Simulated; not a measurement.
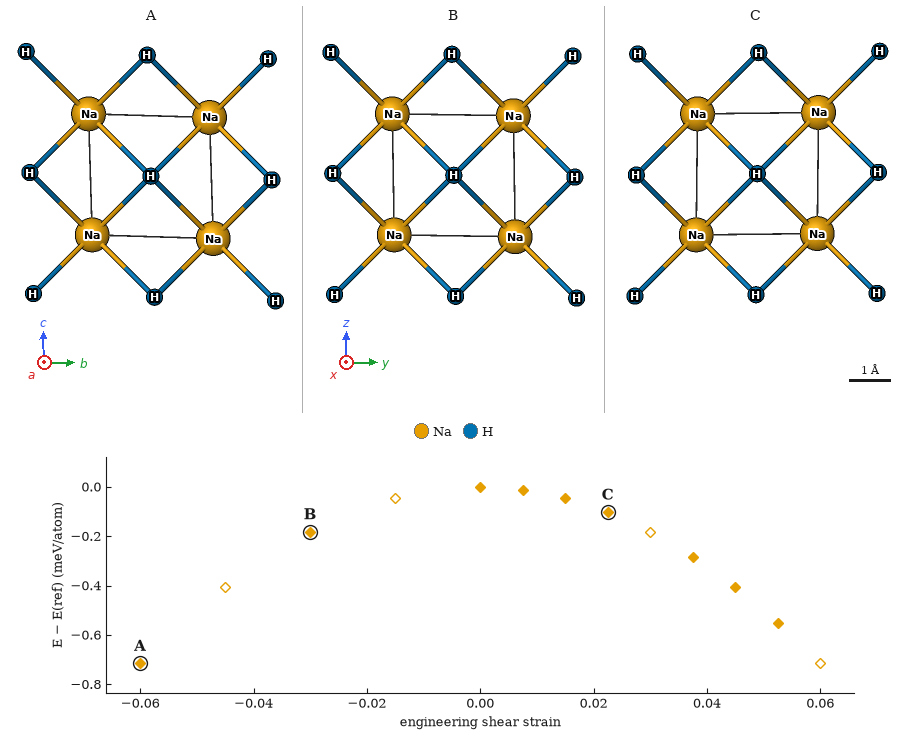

A scan of a crystal of NaH (Pm-3m): the cell is strained in shear in the yz plane, with the atoms kept at their fractional coordinates. x, y and z are the Cartesian axes of the input. The lettered frames are marked on the plot. Hollow markers are points alike by symmetry, not computed again. The picture is a ball-and-stick view of the cell of the calculation, seen along the a axis.

All numbers below come from an electronic-structure code, DFT r2SCAN, scalar-relativistic, plane waves, PAW. Set-up: plane-wave cutoff 500 eV; k-point mesh 10 × 10 × 10; occupations gaussian; smearing width 0.05 eV; no spin polarisation. Energies (free energies at the smearing named) are counted from the cell as listed in its source, which wasn't relaxed.

Q: Read off the main features of the energy profile.

A: Of the computed points the lowest is at the strain −0.06 and 0.06 (by symmetry), −0.72 meV/atom. A local maximum lies at 0.00 (0.00 meV/atom). The energy is still falling at the end of the range, so the minimum along this coordinate lies there or beyond. The end points stand at −0.72 meV/atom (−0.06) and −0.72 meV/atom (0.06). The curvature at zero strain, (1/V) d²E/dε², is about -5.1 GPa; it is C₄₄ with clamped ions, and its negative sign marks an elastic instability. The distortion takes the space group from Pm-3m to Cmmm. At the strain −0.06 the cell of the drawing goes b 2.955 → 2.956 Å, c 2.955 → 2.956 Å, α 90.0° → 93.4°.

Cost: 9 of the runs behind this (r2SCAN single point; inputs of 2 atoms) needed 4.2 to 11 s of wall time each (median 11 s), on one thread (processor not recorded). The program was a development build.
